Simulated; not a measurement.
**MgO: geometry relaxation (part 2 of 2)**

Continued. System: MgO (P6₃mc, 8 atoms in the cell). Method: DFT PBEsol, scalar-relativistic, plane waves, PAW, PAW set soft_1, no spin polarisation; cutoff 520 eV, 9×9×4 k-mesh, Gaussian smearing of 0.02 eV. The structure derives from a Materials Project entry.

Geometry of the input (Å; fractional positions):
```
3.2506  0.0000  0.0000
-1.6253  2.8151  0.0000
0.0000  0.0000  10.3863
Mg 0.3333  0.6667  0.9697
Mg 0.0000  0.0000  0.2210
Mg 0.0000  0.0000  0.7210
Mg 0.6667  0.3333  0.4697
O  0.3333  0.6667  0.7798
O  0.0000  0.0000  0.5295
O  0.0000  0.0000  0.0295
O  0.6667  0.3333  0.2798
```

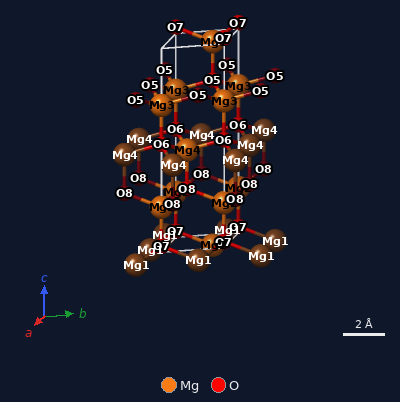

Figure 1. The geometry at step 3 of the log (ball-and-stick view of the cell of the calculation, seen slightly off an axis; neighbours outside the cell are drawn fainter; atoms are numbered from 1 in the order of the input).

```
basis re-selected at this cell: Δ(F+E_penalty+E_count) = -2.543e-5 eV, ΔP = +0.000 GPa vs the last step (what re-selecting the basis moved, of the pressure what is left beyond the Pulay correction that the steps carried, after the strain that the cell walked since its last selection, with what the two solves' SCF thresholds leave and, on support functions, any second-order correction that the steps lacked; it is no measure of the basis error at this ecutwfc). This SCF's stress stands 6.48e-3 GPa from its target on what of the cell is left free (relax.cell.stress_tol is 5.00e-2 GPa) and its largest allowed force component is 9.00e-4 eV/Å (relax.f_tol is 5.00e-3 eV/Å): within both
SCF converged after 6 iterations
Free energy (F): -9902.416318 eV
Harris-Foulkes:  -9902.416318 eV  (|F-HF|=2.73e-11)
Internal energy: -9902.416318 eV  (E = F + TS)
E sigma→0 (E₀):  -9902.416318 eV
Fermi energy:    6.258296 eV
--- Per-component energies (eV) ---
  E_band       = -1347.462895
  E_kinetic    = 963.785125
  E_local      = -7840.424390  (includes V_loc(G=0)·N_el)
  E_nonlocal   = 991.919292
  E_hartree    = 2690.102662
  E_xc         = -393.864174
  E_vxc        = -507.066593  (∫ρ·V_xc dr)
  E_paw        = -1784.250253  (= ΣΔE_a)
  E_vpaw       = -335.882379  (= ΣTr[D̂ρ^β])
  E_aug_tail   = 0.000907  (compensation charges beyond the density's cutoff)
  E_ewald      = -4530.062089
  E_core_change = 0.376601  (= ΣΔE_core)
  E_smearing   = -0.000000  (= −TS)
  E_closure    = 0.000000  (closes the sum)
  Σ components = -9902.416318   (vs F -9902.416318, Δ=0.00e0)
--- Forces (eV/Å), atoms counted from 1 ---
  atom   1  Mg     0.00000000     0.00000000     0.00002455
  atom   2  Mg    -0.00000000     0.00000000     0.00090004
  atom   3  Mg     0.00000000    -0.00000000     0.00090004
  atom   4  Mg     0.00000000    -0.00000000     0.00002455
  atom   5  O      0.00000000     0.00000000    -0.00053832
  atom   6  O     -0.00000000     0.00000000    -0.00038481
  atom   7  O      0.00000000    -0.00000000    -0.00038481
  atom   8  O      0.00000000    -0.00000000    -0.00053832
  max |Σ_I F_I| component: 2.91e-6 eV/Å
--- Stress (GPa, compression-positive) ---
        0.006483       0.000000      -0.000000
        0.000000       0.006483      -0.000000
       -0.000000      -0.000000       0.003650
  P = ⅓ Tr σ = 0.0055 GPa (0.055 kbar)
--- Band table (eV; the first three rows and the last of 36) ---
  k-point 0: bands = ["-66.6811", "-66.6806", "-66.6762", "-66.6756", "-33.6646", "-33.6439", "-33.6412", "-33.6230", "-33.6230", "-33.6213", "-33.6213", "-33.6203", "-33.6164", "-33.6164", "-33.6148", "-33.6148", "-11.3673", "-11.0225", "-11.0082", "-10.6361", "1.4072", "2.5907", "2.6533", "4.1792", "4.1792", "4.2791", "4.2791", "4.3002", "4.3002", "4.4044", "4.4044", "4.5273", "7.9893", "10.3333", "10.4431", "13.0544", "14.2564", "17.2437", "17.7279", "18.8669"]
  k-point 1: bands = ["-66.6811", "-66.6807", "-66.6761", "-66.6757", "-33.6629", "-33.6511", "-33.6340", "-33.6228", "-33.6228", "-33.6220", "-33.6216", "-33.6216", "-33.6161", "-33.6161", "-33.6150", "-33.6150", "-11.3414", "-11.1531", "-10.8736", "-10.6661", "1.4901", "2.1183", "3.2045", "4.1874", "4.1874", "4.2458", "4.2458", "4.3118", "4.3341", "4.3341", "4.3956", "4.3956", "8.2348", "9.5849", "11.1886", "12.6581", "14.6846", "16.4122", "18.6346", "18.9353"]
  k-point 2: bands = ["-66.6809", "-66.6809", "-66.6759", "-66.6759", "-33.6582", "-33.6582", "-33.6268", "-33.6268", "-33.6223", "-33.6223", "-33.6223", "-33.6223", "-33.6155", "-33.6155", "-33.6155", "-33.6155", "-11.2668", "-11.2668", "-10.7503", "-10.7503", "1.7327", "1.7327", "3.8047", "3.8047", "4.2108", "4.2108", "4.2108", "4.2108", "4.3707", "4.3707", "4.3707", "4.3707", "8.8324", "8.8324", "11.9565", "11.9565", "15.4833", "15.4833", "19.1303", "19.1303"]
  k-point 35: bands = ["-66.6784", "-66.6784", "-66.6741", "-66.6741", "-33.6535", "-33.6535", "-33.6508", "-33.6508", "-33.6407", "-33.6407", "-33.6342", "-33.6342", "-33.6304", "-33.6304", "-33.6283", "-33.6283", "-10.5169", "-10.5169", "-10.5102", "-10.5102", "2.1307", "2.1307", "2.4350", "2.4350", "2.7268", "2.7268", "2.9267", "2.9267", "3.9474", "3.9474", "3.9991", "3.9991", "12.3529", "12.3529", "12.9581", "12.9581", "14.5423", "14.5423", "15.1959", "15.1959"]
--- Relaxed structure (3 steps of the walk, 3 accepted, 1 SCFs on fresh bases) ---
  F+E_penalty+E_count = -9902.41631831 eV   max|allowed force component| = 8.997e-4 eV/Å   (the final SCF, on the basis selected at the relaxed cell)
  cell:  # Å, volume = 95.5966 Å³
    - [3.255403447020031, 0.0, 0.0]
    - [-1.6277017235100155, 2.819262084686776, 0.0]
    - [0.0, 0.0, 10.416029954711663]
  atoms:
    - { symbol: Mg, position: [0.33333333333333326, 0.6666666666666665, 0.9695925586843905] }
    - { symbol: Mg, position: [-2.9843921409302617e-34, -2.907609165836405e-34, 0.2209429154841151] }
    - { symbol: Mg, position: [4.057719158227163e-35, 3.4777286101180527e-34, 0.720942915484115] }
    - { symbol: Mg, position: [0.6666666666666666, 0.33333333333333326, 0.46959255868439065] }
    - { symbol: O, position: [0.33333333333333326, 0.6666666666666665, 0.77992038969863] }
    - { symbol: O, position: [2.496109342550925e-36, 7.411552775661425e-35, 0.5295423161328643] }
    - { symbol: O, position: [7.538365506546886e-35, -1.7103583328449443e-35, 0.029542316132864205] }
    - { symbol: O, position: [0.6666666666666666, 0.33333333333333326, 0.27992038969863003] }
```

**Trajectory as extended XYZ (Å, eV, eV/Å), 4 frames, from step=1 to step=4**
```
8
Lattice="3.2506 0.0000 0.0000 -1.6253 2.8151 0.0000 0.0000 0.0000 10.3863" Properties=species:S:1:pos:R:3:forces:R:3 step=1 energy=-9902.41507 pressure_GPa=0.70
Mg    0.0000    1.8767   10.0712    0.0000   0.0000   0.0016
Mg    0.0000    0.0000    2.2954    0.0000   0.0000   0.0058
Mg    0.0000    0.0000    7.4886    0.0000   0.0000   0.0058
Mg    1.6253    0.9384    4.8781    0.0000   0.0000   0.0016
O     0.0000    1.8767    8.0997    0.0000   0.0000  -0.0019
O     0.0000    0.0000    5.4995    0.0000   0.0000  -0.0054
O     0.0000    0.0000    0.3063    0.0000   0.0000  -0.0054
O     1.6253    0.9384    2.9065    0.0000   0.0000  -0.0019
8
Lattice="3.2526 0.0000 0.0000 -1.6263 2.8168 0.0000 0.0000 0.0000 10.4000" Properties=species:S:1:pos:R:3:forces:R:3 step=2 energy=-9902.41592 pressure_GPa=0.39
Mg    0.0000    1.8779   10.0841    0.0000   0.0000   0.0016
Mg    0.0000    0.0000    2.2982    0.0000   0.0000   0.0021
Mg    0.0000    0.0000    7.4982    0.0000   0.0000   0.0021
Mg    1.6263    0.9389    4.8841    0.0000   0.0000   0.0016
O     0.0000    1.8779    8.1107    0.0000   0.0000  -0.0009
O     0.0000    0.0000    5.5070    0.0000   0.0000  -0.0028
O     0.0000    0.0000    0.3070    0.0000   0.0000  -0.0028
O     1.6263    0.9389    2.9107    0.0000   0.0000  -0.0009
8
Lattice="3.2554 0.0000 0.0000 -1.6277 2.8193 0.0000 0.0000 0.0000 10.4160" Properties=species:S:1:pos:R:3:forces:R:3 step=3 energy=-9902.41629 pressure_GPa=0.01
Mg    0.0000    1.8795   10.0993    0.0000   0.0000   0.0000
Mg    0.0000    0.0000    2.3013    0.0000   0.0000   0.0009
Mg    0.0000    0.0000    7.5094    0.0000   0.0000   0.0009
Mg    1.6277    0.9398    4.8913    0.0000   0.0000   0.0000
O     0.0000    1.8795    8.1237    0.0000   0.0000  -0.0005
O     0.0000    0.0000    5.5157    0.0000   0.0000  -0.0004
O     0.0000    0.0000    0.3077    0.0000   0.0000  -0.0004
O     1.6277    0.9398    2.9157    0.0000   0.0000  -0.0005
8
Lattice="3.2554 0.0000 0.0000 -1.6277 2.8193 0.0000 0.0000 0.0000 10.4160" Properties=species:S:1:pos:R:3:forces:R:3 step=4 energy=-9902.41632 pressure_GPa=0.01
Mg    0.0000    1.8795   10.0993    0.0000   0.0000   0.0000
Mg    0.0000    0.0000    2.3013    0.0000   0.0000   0.0009
Mg    0.0000    0.0000    7.5094    0.0000   0.0000   0.0009
Mg    1.6277    0.9398    4.8913    0.0000   0.0000   0.0000
O     0.0000    1.8795    8.1237    0.0000   0.0000  -0.0005
O     0.0000    0.0000    5.5157    0.0000   0.0000  -0.0004
O     0.0000    0.0000    0.3077    0.0000   0.0000  -0.0004
O     1.6277    0.9398    2.9157    0.0000   0.0000  -0.0005
```

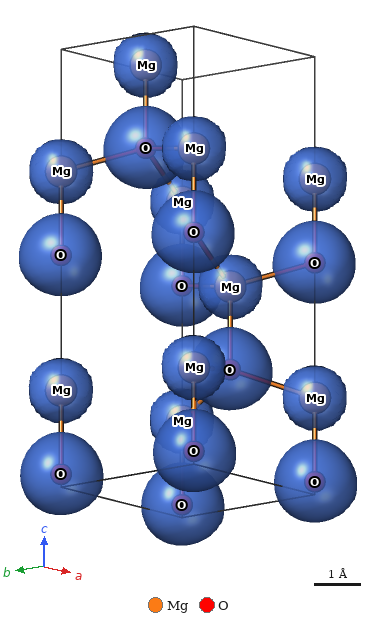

Figure 2. Isosurface of the valence charge density (pseudo) at 0.5 e/Å³ (blue), seen at an oblique angle. Sticks mark near contacts. The outline is the cell set on symmetry axes. At this value the density breaks into separate islands; it holds about 85 % of the electrons treated as valence (semicore included). It is pinched off along the Mg–O (1.98 Å) contacts. On the grid the lowest density along these lines, outside the cores, is 0.37 e/Å³ (Mg–O, 1.98 Å). The plotted fields are those of the smooth pseudo-waves, so they aren't physical inside the PAW spheres.

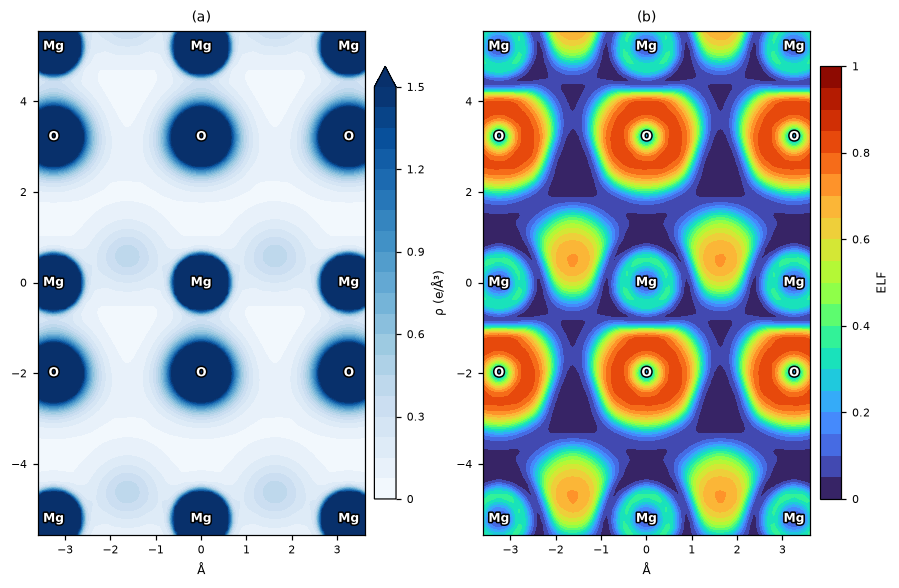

Figure 3. (a) valence electron density; (b) electron localisation function on the (100) plane of the conventional cell. Atoms in the plane: Mg and O. Mg–O (1.99 Å): ρ at the midpoint is about 0.45 e/Å³; the ELF is about 0.40 at the midpoint. Away from the nuclei the density in this plane falls to 0.04 e/Å³ at its lowest.

A run of the PBEsol cell relaxation behind this (8 atoms in its input) took 12 s on 2 threads of Intel Xeon 6975P-C (Granite Rapids), with a peak memory of 0.46 GiB. Launch command: `dft run input.yaml --threads 2 --pin off --max-ram 4096MiB --backend cpu --events-out ev --progress --plain --runs-dir out`. The host was shared, and the program was a development build.
